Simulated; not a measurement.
## La2Ge5Rh3: band-structure calculation (part 2 of 2)

La2Ge5Rh3 (Ibam, 20 atoms in the cell); DFT LDA, scalar-relativistic, plane waves, PAW, no spin polarisation; cutoff 420 eV, 8×8×8 k-mesh, Gaussian smearing of 0.1 eV. The structure derives from a Materials Project entry.

Output, continued
```
  k-point 2: bands = ["-63.0273", "-63.0174", "-62.8790", "-62.8790", "-62.8786", "-62.8785", "-31.1088", "-31.0344", "-31.0206", "-30.9931", "-30.9786", "-30.9686", "-30.9552", "-30.9539", "-30.9531", "-30.9527", "-30.8777", "-30.8768", "-30.8687", "-30.8685", "-30.8417", "-30.8395", "-30.8374", "-30.8364", "-16.8660", "-16.8554", "-16.8379", "-16.8306", "-9.3136", "-9.3115", "-9.2966", "-9.2950", "-9.2944", "-9.2939", "-9.2606", "-9.2583", "-9.2572", "-9.2558", "-9.2055", "-9.2054",
      "-9.2027", "-9.2012", "-9.1974", "-9.1971", "-9.1960", "-9.1919", "-9.1738", "-9.1730", "-9.1680", "-9.1666", "-9.1484", "-9.1483", "-9.1211", "-9.1165", "-9.1157", "-9.1142", "-9.1137", "-9.1117", "-9.1091", "-9.1077", "-9.1059", "-9.1029", "-9.0973", "-9.0963", "-9.0903", "-9.0877", "-9.0854", "-9.0740", "-9.0732", "-9.0644", "-9.0511", "-9.0324", "-9.0162", "-9.0028", "-9.0006", "-8.9857", "-8.9843", "-8.9811", "-0.8828", "-0.8747",
      "-0.8401", "-0.8103", "-0.7937", "-0.7555", "-0.7423", "-0.6876", "-0.6651", "-0.6063", "-0.5589", "-0.5173", "3.6918", "4.4356", "5.5024", "6.1564", "6.1983", "6.9044", "7.1498", "7.3715", "7.5427", "7.5584", "9.8750", "9.9929", "10.4451", "10.6029", "10.7237", "10.7544", "11.0730", "11.0816", "11.2070", "11.3940", "11.4279", "11.4480", "11.4772", "11.6823", "11.9577", "12.0177", "12.1671", "12.2071", "12.2743", "12.3990",
      "12.5564", "12.5972", "12.7039", "12.7546", "12.9002", "12.9845", "13.1517", "13.2436", "13.2556", "13.3660", "13.4065", "13.5050", "13.6482", "13.7245", "13.8386", "13.9348", "14.0729", "14.3510", "14.4245", "14.5737", "14.6682", "15.2638", "15.3610", "15.3696", "15.7223", "15.8564", "16.2140", "16.2640", "16.7347", "17.0655", "17.1095", "17.1720", "17.2424", "17.3907", "17.4114", "17.5077", "17.6050", "17.6341", "17.6774", "17.7393",
      "17.7458", "17.7512", "17.7553", "17.7794", "17.7960", "17.8069", "17.8273", "17.8304", "17.8493", "17.8525", "17.8654", "17.8947", "17.8990", "17.9451", "17.9725", "18.0522", "18.0741", "18.0771", "18.1866", "18.3493", "18.4184", "18.6307", "18.7337", "18.7855", "18.9774", "19.1237", "19.3085", "19.4484", "19.5712", "19.6905", "19.7630", "20.0498", "20.2094"]
  k-point 94: bands = ["-63.0273", "-63.0174", "-62.8790", "-62.8790", "-62.8786", "-62.8785", "-31.1088", "-31.0344", "-31.0206", "-30.9931", "-30.9786", "-30.9686", "-30.9552", "-30.9539", "-30.9531", "-30.9527", "-30.8777", "-30.8768", "-30.8687", "-30.8686", "-30.8416", "-30.8396", "-30.8373", "-30.8365", "-16.8648", "-16.8539", "-16.8418", "-16.8293", "-9.3135", "-9.3126", "-9.2959", "-9.2955", "-9.2954", "-9.2938", "-9.2598", "-9.2589", "-9.2576", "-9.2566", "-9.2064", "-9.2051",
      "-9.2024", "-9.2003", "-9.1975", "-9.1969", "-9.1944", "-9.1935", "-9.1745", "-9.1723", "-9.1664", "-9.1659", "-9.1488", "-9.1484", "-9.1177", "-9.1175", "-9.1170", "-9.1136", "-9.1132", "-9.1124", "-9.1121", "-9.1063", "-9.1052", "-9.1035", "-9.0980", "-9.0958", "-9.0896", "-9.0881", "-9.0848", "-9.0745", "-9.0737", "-9.0640", "-9.0511", "-9.0323", "-9.0162", "-9.0030", "-9.0007", "-8.9856", "-8.9844", "-8.9812", "-0.9931", "-0.8492",
      "-0.8487", "-0.7863", "-0.7634", "-0.7378", "-0.7125", "-0.7073", "-0.6828", "-0.6198", "-0.5438", "-0.5125", "4.2303", "4.3277", "5.3894", "5.8244", "5.9710", "7.0264", "7.2102", "7.2311", "7.3281", "7.7156", "9.7372", "9.9215", "10.5072", "10.5091", "10.5553", "10.9748", "11.1003", "11.1630", "11.3733", "11.3833", "11.3883", "11.4268", "11.7468", "11.7732", "11.8469", "12.1514", "12.1995", "12.2552", "12.4032", "12.4130",
      "12.4843", "12.6367", "12.8460", "12.9565", "12.9826", "13.0334", "13.1882", "13.1992", "13.2437", "13.2531", "13.4733", "13.4816", "13.5477", "13.5737", "13.6661", "13.7589", "14.2298", "14.3720", "14.4438", "14.6991", "14.8329", "14.8346", "14.9926", "15.2263", "15.2627", "16.1315", "16.8506", "16.8517", "16.9816", "17.1486", "17.2164", "17.2492", "17.2731", "17.4707", "17.5287", "17.6401", "17.6430", "17.6552", "17.6589", "17.6841",
      "17.6908", "17.7036", "17.7127", "17.7293", "17.7609", "17.7623", "17.7869", "17.7959", "17.8234", "17.8668", "17.8843", "17.8969", "17.9173", "17.9327", "17.9697", "17.9823", "18.0367", "18.1213", "18.1843", "18.3608", "18.3618", "18.4391", "18.4920", "18.9611", "19.1010", "19.1230", "19.1412", "19.4604", "19.5481", "19.7446", "19.7908", "20.0062", "20.0938"]
--- Löwdin populations: 20 sites ---
  site symbol       q [e]
     0     La     10.8956
     1     La     10.8956
     2     La     10.8956
     3     La     10.8956
     4     Ge     14.1076
     5     Ge     14.1076
     6     Ge     14.0735
     7     Ge     14.0735
     8     Ge     14.0735
     9     Ge     14.0735
    10     Ge     14.0851
    11     Ge     14.0851
    12     Ge     14.0851
    13     Ge     14.0851
    14     Rh     16.8094
    15     Rh     16.7639
    16     Rh     16.8094
    17     Rh     16.8094
    18     Rh     16.8094
    19     Rh     16.7639
  spilling = 0.002808 (of n_electrons = 286.000000)
```

File populations.tsv
```
# site	symbol	l	j	q
# orbitals = lowdin
# n_electrons = 286.000000
# spilling = 0.002808
# projection_atom_La: [Kr 4d10] 4f0 5s2 5p6 5d1 6s2
0	La	0_5S	-	1.919469
0	La	0_6S	-	0.398374
0	La	1_5P	-	5.944526
0	La	2_5D	-	2.393620
0	La	3_4F	-	0.239561
1	La	0_5S	-	1.919469
1	La	0_6S	-	0.398374
1	La	1_5P	-	5.944526
1	La	2_5D	-	2.393620
1	La	3_4F	-	0.239561
2	La	0_5S	-	1.919469
2	La	0_6S	-	0.398374
2	La	1_5P	-	5.944526
2	La	2_5D	-	2.393620
2	La	3_4F	-	0.239561
3	La	0_5S	-	1.919469
3	La	0_6S	-	0.398374
3	La	1_5P	-	5.944526
3	La	2_5D	-	2.393620
3	La	3_4F	-	0.239561
4	Ge	0_4S	-	1.375981
4	Ge	1_4P	-	2.734797
4	Ge	2_3D	-	9.996819
5	Ge	0_4S	-	1.375981
5	Ge	1_4P	-	2.734797
5	Ge	2_3D	-	9.996819
6	Ge	0_4S	-	1.377724
6	Ge	1_4P	-	2.699044
6	Ge	2_3D	-	9.996762
7	Ge	0_4S	-	1.377724
7	Ge	1_4P	-	2.699044
7	Ge	2_3D	-	9.996762
8	Ge	0_4S	-	1.377724
8	Ge	1_4P	-	2.699044
8	Ge	2_3D	-	9.996762
9	Ge	0_4S	-	1.377724
9	Ge	1_4P	-	2.699044
9	Ge	2_3D	-	9.996762
10	Ge	0_4S	-	1.364309
10	Ge	1_4P	-	2.724286
10	Ge	2_3D	-	9.996457
11	Ge	0_4S	-	1.364309
11	Ge	1_4P	-	2.724286
11	Ge	2_3D	-	9.996457
12	Ge	0_4S	-	1.364309
12	Ge	1_4P	-	2.724286
12	Ge	2_3D	-	9.996457
13	Ge	0_4S	-	1.364309
13	Ge	1_4P	-	2.724286
13	Ge	2_3D	-	9.996457
14	Rh	0_4S	-	1.977556
14	Rh	0_5S	-	0.493261
14	Rh	1_4P	-	5.981428
14	Rh	2_4D	-	8.357150
15	Rh	0_4S	-	1.980835
15	Rh	0_5S	-	0.455218
15	Rh	1_4P	-	5.986777
15	Rh	2_4D	-	8.341020
16	Rh	0_4S	-	1.977556
16	Rh	0_5S	-	0.493261
16	Rh	1_4P	-	5.981428
16	Rh	2_4D	-	8.357150
17	Rh	0_4S	-	1.977556
17	Rh	0_5S	-	0.493261
17	Rh	1_4P	-	5.981428
17	Rh	2_4D	-	8.357150
18	Rh	0_4S	-	1.977556
18	Rh	0_5S	-	0.493261
18	Rh	1_4P	-	5.981428
18	Rh	2_4D	-	8.357150
19	Rh	0_4S	-	1.980835
19	Rh	0_5S	-	0.455218
19	Rh	1_4P	-	5.986777
19	Rh	2_4D	-	8.341020
```

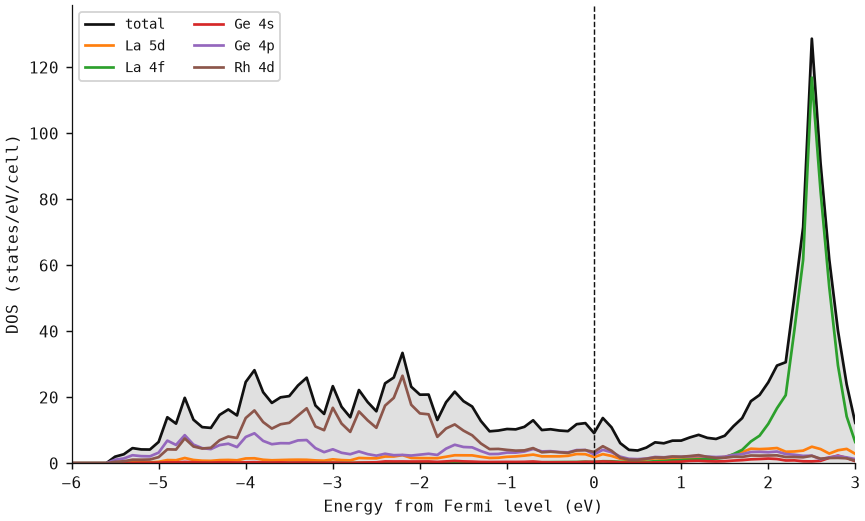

Density of states (projected on Löwdin-orthogonalised atomic shells), with energies from the Fermi level. There are states at the Fermi level: a metal at this level of theory.

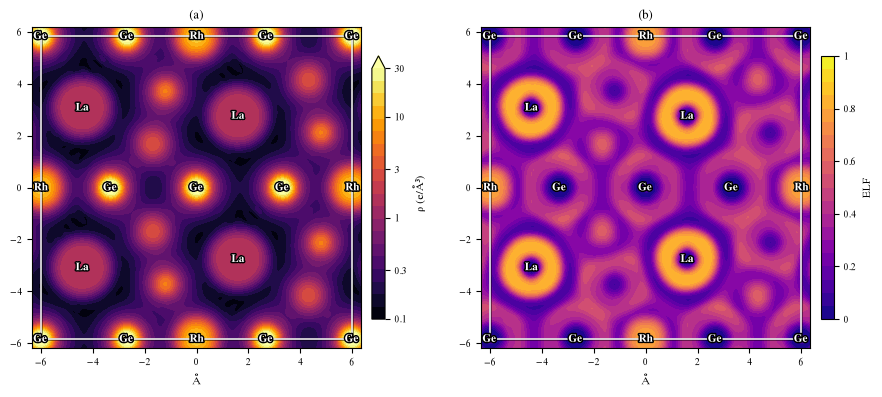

(a) valence electron density; (b) ELF on the (101) plane of the conventional cell. Atoms in the plane: La, Ge and Rh. Ge–Rh (2.69 Å): ρ at the midpoint is about 0.35 e/Å³; the ELF is about 0.35 at the midpoint (no shared electron pair). La–Ge (3.19 Å): ρ at the midpoint is about 0.15 e/Å³; the ELF is about 0.10 at the midpoint (ionic bonding with no shared pair). Away from the nuclei the density in this plane falls to 0.1 e/Å³ at its lowest. The strong features right at La and Rh lie inside the PAW spheres (semicore, d or f shells) and say nothing about bonding. Core electrons are frozen (PAW), so the fields are smoothed inside the atomic spheres.

This output came from the following input.

The input
```yaml
crystal:
  lattice:
    - [-5.0197373007, 6.0026805976, 2.9814817187]
    - [5.0197373007, -6.0026805976, 2.9814817187]
    - [5.0197373007, 6.0026805976, -2.9814817187]
  atoms:
    - { symbol: La, position: [0.6328476121, 0.2684059014, 0.9012535134] }
    - { symbol: La, position: [0.3671523879, 0.7315940986, 0.0987464866] }
    - { symbol: La, position: [0.8671523879, 0.7684059014, 0.6355582893] }
    - { symbol: La, position: [0.1328476121, 0.2315940986, 0.3644417107] }
    - { symbol: Ge, position: [0.25, 0.25, 0.0] }
    - { symbol: Ge, position: [0.75, 0.75, 0.0] }
    - { symbol: Ge, position: [0.9738602182, 0.25, 0.7238602182] }
    - { symbol: Ge, position: [0.5261397818, 0.25, 0.2761397818] }
    - { symbol: Ge, position: [0.0261397818, 0.75, 0.2761397818] }
    - { symbol: Ge, position: [0.4738602182, 0.75, 0.7238602182] }
    - { symbol: Ge, position: [0.899853395, 0.3421103352, 0.2419637302] }
    - { symbol: Ge, position: [0.399853395, 0.1578896648, 0.5577430597] }
    - { symbol: Ge, position: [0.600146605, 0.8421103352, 0.4422569403] }
    - { symbol: Ge, position: [0.100146605, 0.6578896648, 0.7580362698] }
    - { symbol: Rh, position: [0.3598354424, 0.3925370038, 0.7523724463] }
    - { symbol: Rh, position: [0.75, 0.25, 0.5] }
    - { symbol: Rh, position: [0.8598354424, 0.1074629962, 0.9672984386] }
    - { symbol: Rh, position: [0.1401645576, 0.8925370038, 0.0327015614] }
    - { symbol: Rh, position: [0.6401645576, 0.6074629962, 0.2476275537] }
    - { symbol: Rh, position: [0.25, 0.75, 0.5] }
basis:
  ecutwfc: 420
kpoints:
  mp_grid: { grid: [8, 8, 8] }
  band_path:
    path:
      - [[0.0, 0.0, 0.0], [0.5, -0.5, 0.5], [0.42482821, -0.42482821, 0.57517179]]
      - [[-0.42482821, 0.42482821, 0.42482821], [0.0, 0.0, 0.0], [0.31167566, 0.31167566, -0.31167566]]
      - [[0.68832434, -0.31167566, 0.31167566], [0.5, -0.5, 0.5]]
      - [[0.0, 0.0, 0.0], [0.0, 0.5, 0.0], [0.25, 0.25, 0.25], [0.5, 0.0, 0.0], [0.0, 0.0, 0.0], [0.0, 0.0, 0.5], [0.25, 0.25, 0.25]]
    npoints: 10
hamiltonian:
  xc: lda
scf:
  occupations: { method: gaussian, width: 0.1 }
  n_extra_bands: 50
output:
  forces: true
  stress: true
  eigenvalues: true
  populations: true
  dos: { projected: true, de: 0.02, nscf_kmesh: { grid: [12, 12, 12] } }
  bader: false
  write_density: true
  write_potential: true
  elf: true
  volumetric_format: npy
```

Run as:
```bash
dft run input.yaml --threads 8 --pin off --max-ram 22528MiB --backend cpu --events-out ev --progress --plain --runs-dir out
```

Summary

```csv
quantity,value
outcome,converged
space group (tolerance 0.01 Å),Ibam (72)
electrons treated,286
free energy,−104151.4735 eV
Fermi energy,15.301 eV
gap on the k-point mesh,none (metallic)
pressure,0.00 GPa
largest force (length of the vector),0.002 eV/Å
hardware,"8 threads of Intel Xeon @ 2.50GHz (Skylake/Cascade Lake), 189 GiB of memory available, shared host"
wall time,7.7 min (CPU time 60 min)
peak memory,11 GiB
```
